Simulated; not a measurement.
## Two runs on SbPbClO2

System: SbPbClO2 (Cmcm, 10 atoms in the cell).
Method of run 1: DFT with PBE, PAW plane waves, no spin polarisation.

The structure derives from an entry of the Crystallography Open Database. Text and figures count atoms from 1; the logs count them from 0 in places.

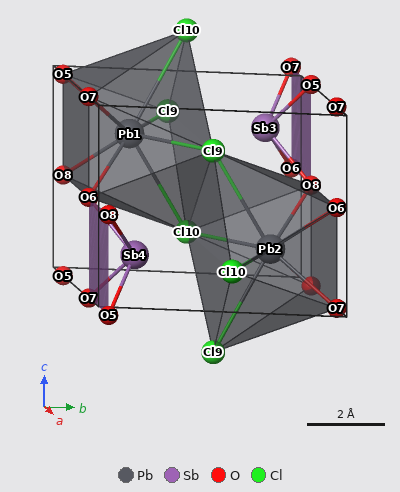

The structure as given in the input (polyhedral view of the cell of the calculation, seen slightly off an axis; polyhedra are completed across the faces of the cell; atoms are numbered from 1 in the order of the input).

## Input file, run 1
```yaml
crystal:
  lattice:
    - [5.54741, 0.0, 0.0]
    - [2.773705, -6.061756, 0.0]
    - [0.0, 0.0, -5.393948]
  atoms:
    - { symbol: Pb, position: [0.3812, 0.2376, 0.75] }
    - { symbol: Pb, position: [0.6188, 0.7624, 0.25] }
    - { symbol: Sb, position: [0.0795, 0.841, 0.75] }
    - { symbol: Sb, position: [0.9205, 0.159, 0.25] }
    - { symbol: O, position: [0.2183, 0.0, 0.0] }
    - { symbol: O, position: [0.7817, 0.0, 0.5] }
    - { symbol: O, position: [0.7817, 0.0, 0.0] }
    - { symbol: O, position: [0.2183, 0.0, 0.5] }
    - { symbol: Cl, position: [0.7458, 0.5084, 0.75] }
    - { symbol: Cl, position: [0.2542, 0.4916, 0.25] }
  symmetry: { tolerance: 0.0003 }
kpoints:
  mp_grid: { grid: [4, 4, 4], shift: [0, 0, 0] }
magnetization:
  spin_polarized: false
scf:
  occupations: { method: gaussian, width: 0.0535 }
hamiltonian:
  pseudopotentials: { kind: paw }
  xc: pbe
basis:
  ecutwfc: 420
output:
  forces: true
  stress: true
  eigenvalues: true
  write_density: true
  write_potential: true
  elf: true
  volumetric_format: npy
```

Launched with:
```bash
dft run input.yaml --threads 1 --pin off --max-ram 2560MiB --backend cpu --events-out ev --progress --plain --runs-dir out
```

Hardware: 1 thread of Arm Neoverse N1, 24 GiB of memory available, shared host.

## Output, shortened to warnings, some set-up lines, iterations and results (run 1)
```
Basis set: ecut = 420 eV, 3511 PW (Γ), exchange–correlation on 80×90×80 points (8 copies of the dense FFT grid, shifted against one another)
Symmetry: 8 space group operations
k-points: 21 of 64
Initial density: superposition of atomic densities (neutral atoms: chi_scale 0, normalization atom), corrected by the library's trained network
[...]
SCF iter   1: F=—  HF=-41213.038562 eV  |F-HF|=—  |Δ(HF+E_count)|=         —  Δρ=1.31e-3  dr2=1.83e-3  ethr=1.77e-3  ⟨swp⟩=7.1  Hψ=5240  notcnv=0  defer=2
SCF iter   2: F=—  HF=-41213.039173 eV  |F-HF|=—  |Δ(HF+E_count)|=   6.11e-4  Δρ=6.52e-4  dr2=3.01e-4  ethr=1.91e-6  ⟨swp⟩=2.2  Hψ=2459  notcnv=0  defer=12
SCF iter   3: F=—  HF=-41213.039713 eV  |F-HF|=—  |Δ(HF+E_count)|=   5.40e-4  Δρ=2.60e-4  dr2=5.39e-5  ethr=3.14e-7  ⟨swp⟩=2.0  Hψ=2102  notcnv=0  defer=12
SCF iter   4: F=—  HF=-41213.039693 eV  |F-HF|=—  |Δ(HF+E_count)|=   1.94e-5  Δρ=4.19e-5  dr2=3.35e-6  ethr=5.62e-8  ⟨swp⟩=2.0  Hψ=1927  notcnv=0  defer=12
SCF iter   5: F=—  HF=-41213.039695 eV  |F-HF|=—  |Δ(HF+E_count)|=   2.27e-6  Δρ=1.40e-5  dr2=3.64e-7  ethr=3.49e-9  ⟨swp⟩=2.0  Hψ=1589  notcnv=0  defer=12
SCF iter   6: F=-41213.039696 eV  HF=-41213.039696 eV  |F-HF|=5.84e-9  |Δ(HF+E_count)|=   8.19e-8  Δρ=2.80e-6  dr2=2.27e-8  ethr=1.04e-10  ⟨swp⟩=14.1  Hψ=9645  notcnv=0
SCF 1 converged in 6 iterations: F = -41213.039696 eV  dr2 = 2.27e-8
SCF converged after 6 iterations
Free energy (F): -41213.039696 eV
Harris-Foulkes:  -41213.039696 eV  (|F-HF|=5.84e-9)
Internal energy: -41213.039696 eV  (E = F + TS)
E sigma→0 (E₀):  -41213.039696 eV
Fermi energy:    9.576247 eV
--- Per-component energies (eV) ---
  E_band       = -437.536719
  E_kinetic    = 2021.160982
  E_local      = -7885.485660  (includes V_loc(G=0)·N_el)
  E_nonlocal   = 1679.364447
  E_hartree    = 3310.144018
  E_xc         = -1233.280128
  E_vxc        = -1084.700035  (∫ρ·V_xc dr)
  E_paw        = -31909.427588  (= ΣΔE_a)
  E_vpaw       = -1788.176956  (= ΣTr[D̂ρ^β])
  E_aug_tail   = 0.009971  (compensation charges beyond the density's cutoff)
  E_ewald      = -7195.525736
  E_smearing   = -0.000000  (= −TS)
  E_closure    = -0.000000  (closes the sum)
  Σ components = -41213.039696   (vs F -41213.039696, Δ=0.00e0)
--- Forces (eV/Å), atoms counted from 1 ---
  atom   1  Pb     0.00000000    -0.35143534     0.00000000
  atom   2  Pb     0.00000000     0.35143534     0.00000000
  atom   3  Sb     0.00000000     1.51788851     0.00000000
  atom   4  Sb     0.00000000    -1.51788851     0.00000000
  atom   5  O      1.39848347    -0.00000000    -0.00000000
  atom   6  O     -1.39848347     0.00000000     0.00000000
  atom   7  O     -1.39848347     0.00000000     0.00000000
  atom   8  O      1.39848347     0.00000000     0.00000000
  atom   9  Cl     0.00000000    -0.08457212     0.00000000
  atom  10  Cl     0.00000000     0.08457212     0.00000000
  max |Σ_I F_I| component: 4.44e-16 eV/Å
--- Stress (GPa, compression-positive) ---
       10.188192       0.000000       0.000000
        0.000000       6.010177       0.000000
        0.000000       0.000000       8.378459
  P = ⅓ Tr σ = 8.1923 GPa (81.923 kbar)
```

The input of run 2 differs as follows (lines with − go, lines with + come):
```diff
-  ecutwfc: 420
+  ecutwfc: "25.7 Ry"
-  write_density: true
-  write_potential: true
-  elf: true
-  volumetric_format: npy
+total_charge: -1
```

What does this change do to the results?

The total energies belong to different systems, so their difference says nothing on which is more stable or more accurate. The pressure goes from 8.19 to 10.18 GPa. The largest force goes from 1.518 to 2.079 eV/Å. A charged cell is computed with a uniform neutralising background, so its energy and pressure depend on the cell and aren't those of a real crystal. The SCF takes 10 iterations against 6. The plane waves at Γ go from 3511 to 2699.

## Output, shortened to warnings, some set-up lines, iterations and results (run 2)
```
Warning: basis.ecutwfc = 349.6663132609458 eV is below the records' recommended 420 eV, and the density's cutoff is lower with it unless basis.ecutrho_ratio is high enough to keep the records' density cutoff: compare with a run at a higher cutoff
Basis set: ecut = 349.6663132609458 eV, 2699 PW (Γ), exchange–correlation on 72×90×72 points (8 copies of the dense FFT grid, shifted against one another)
Symmetry: 8 space group operations
k-points: 21 of 64
Initial density: superposition of atomic densities (neutral atoms scaled as one to the charged cell's electrons: chi_scale 0, normalization atom), corrected by the library's trained network
[...]
SCF iter   1: F=—  HF=-41201.872580 eV  |F-HF|=—  |Δ(HF+E_count)|=         —  Δρ=2.97e-2  dr2=2.06e0  ethr=1.77e-3  ⟨swp⟩=7.4  Hψ=5383  notcnv=0  defer=11
SCF iter   2: F=—  HF=-41201.433446 eV  |F-HF|=—  |Δ(HF+E_count)|=   4.39e-1  Δρ=1.28e-2  dr2=6.35e-1  ethr=1.77e-3  ⟨swp⟩=3.3  Hψ=2579  notcnv=0  defer=76
SCF iter   3: F=—  HF=-41201.282583 eV  |F-HF|=—  |Δ(HF+E_count)|=   1.51e-1  Δρ=3.55e-3  dr2=1.02e-1  ethr=6.54e-4  ⟨swp⟩=4.0  Hψ=2445  notcnv=0  defer=77
SCF iter   4: F=—  HF=-41201.255748 eV  |F-HF|=—  |Δ(HF+E_count)|=   2.68e-2  Δρ=1.20e-3  dr2=1.05e-2  ethr=1.05e-4  ⟨swp⟩=2.7  Hψ=1671  notcnv=0  defer=82
SCF iter   5: F=—  HF=-41201.254558 eV  |F-HF|=—  |Δ(HF+E_count)|=   1.19e-3  Δρ=5.24e-4  dr2=1.21e-3  ethr=1.08e-5  ⟨swp⟩=2.0  Hψ=1586  notcnv=0  defer=82
SCF iter   6: F=—  HF=-41201.254469 eV  |F-HF|=—  |Δ(HF+E_count)|=   8.87e-5  Δρ=1.62e-4  dr2=1.05e-4  ethr=1.25e-6  ⟨swp⟩=2.0  Hψ=1603  notcnv=0  defer=82
SCF iter   7: F=—  HF=-41201.254489 eV  |F-HF|=—  |Δ(HF+E_count)|=   1.96e-5  Δρ=6.46e-5  dr2=1.17e-5  ethr=1.08e-7  ⟨swp⟩=2.0  Hψ=2009  notcnv=0  defer=82
SCF iter   8: F=—  HF=-41201.254386 eV  |F-HF|=—  |Δ(HF+E_count)|=   1.03e-4  Δρ=2.05e-5  dr2=1.47e-6  ethr=1.20e-8  ⟨swp⟩=2.0  Hψ=2055  notcnv=0  defer=82
SCF iter   9: F=—  HF=-41201.254387 eV  |F-HF|=—  |Δ(HF+E_count)|=   6.71e-7  Δρ=7.57e-6  dr2=1.97e-7  ethr=1.52e-9  ⟨swp⟩=2.0  Hψ=2049  notcnv=0  defer=82
SCF iter  10: F=-41201.254387 eV  HF=-41201.254387 eV  |F-HF|=3.30e-9  |Δ(HF+E_count)|=   6.82e-8  Δρ=2.79e-6  dr2=2.33e-8  ethr=1.03e-10  ⟨swp⟩=12.1  Hψ=6057  notcnv=0
SCF 1 converged in 10 iterations: F = -41201.254387 eV  dr2 = 2.33e-8
SCF converged after 10 iterations
Free energy (F): -41201.254387 eV
Harris-Foulkes:  -41201.254387 eV  (|F-HF|=3.30e-9)
Internal energy: -41201.247665 eV  (E = F + TS)
E sigma→0 (E₀):  -41201.251026 eV
Entropy (-TS):   -0.006722 eV (-0.672 meV/atom)
Fermi energy:    11.654614 eV
--- Per-component energies (eV) ---
  E_band       = -425.795814
  E_kinetic    = 2042.851200
  E_local      = -7886.657328  (includes V_loc(G=0)·N_el)
  E_nonlocal   = 1678.488722
  E_hartree    = 3314.480386
  E_xc         = -1244.673270
  E_vxc        = -1099.715467  (∫ρ·V_xc dr)
  E_paw        = -31910.225216  (= ΣΔE_a)
  E_vpaw       = -1789.734716  (= ΣTr[D̂ρ^β])
  E_aug_tail   = 0.013578  (compensation charges beyond the density's cutoff)
  E_ewald      = -7195.525736
  E_smearing   = -0.006722  (= −TS)
  E_closure    = -0.000000  (closes the sum)
  E_deformation_potential = -14.911393  (in the stress; not in F)
  Σ components = -41201.254387   (vs F -41201.254387, Δ=0.00e0)
--- Forces (eV/Å), atoms counted from 1 ---
  atom   1  Pb     0.00000000    -0.37038742     0.00000000
  atom   2  Pb     0.00000000     0.37038742     0.00000000
  atom   3  Sb     0.00000000     2.07905106     0.00000000
  atom   4  Sb     0.00000000    -2.07905106     0.00000000
  atom   5  O      1.49458501     0.00000000    -0.00000000
  atom   6  O     -1.49458501     0.00000000     0.00000000
  atom   7  O     -1.49458501     0.00000000    -0.00000000
  atom   8  O      1.49458501     0.00000000     0.00000000
  atom   9  Cl     0.00000000    -0.00742397     0.00000000
  atom  10  Cl     0.00000000     0.00742397     0.00000000
  max |Σ_I F_I| component: 4.44e-16 eV/Å
--- Stress (GPa, compression-positive) ---
       12.133578       0.000000       0.000000
        0.000000       6.711669       0.000000
        0.000000       0.000000      11.708236
  P = ⅓ Tr σ = 10.1845 GPa (101.845 kbar)
```

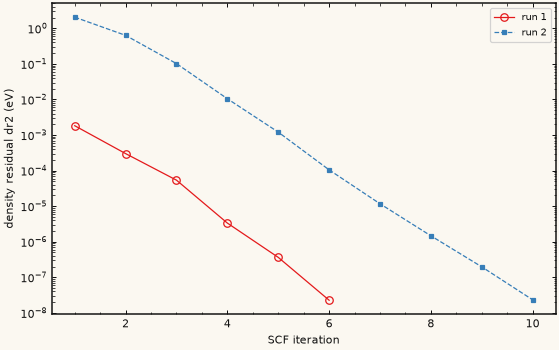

Convergence of the two runs: density residual dr2 against the SCF iteration. Run 1 takes 6 iterations in all, and run 2 takes 10.

## The two runs side by side

| quantity | run 1 | run 2 |
| --- | --- | --- |
| outcome | converged | converged |
| free energy per atom (eV) | −4121.3040 | −4120.1254 |
| energy per atom, smearing taken to zero (eV) | −4121.3040 | −4120.1251 |
| gap on the mesh (eV) | 1.92 | – |
| pressure (GPa) | 8.19 | 10.18 |
| largest force (eV/Å) | 1.518 | 2.079 |
| SCF iterations | 6 | 10 |
| irreducible k-points | 21 | 21 |
| plane waves at Γ | 3511 | 2699 |
| wall time (shared host) | 30 s | 24 s |

For both runs: Spin–orbit coupling is left out, which matters for Pb. For run 1: The cell is under a pressure of 8.2 GPa at this level, so it is not at its equilibrium volume. For run 2: These settings are looser than, or depart from, a standard set-up, so the numbers are not reference values for this system. Warnings: the cutoff is below the recommended one. The cell holds an odd number of electrons but the run has no spin polarisation, so it comes out as a metal.
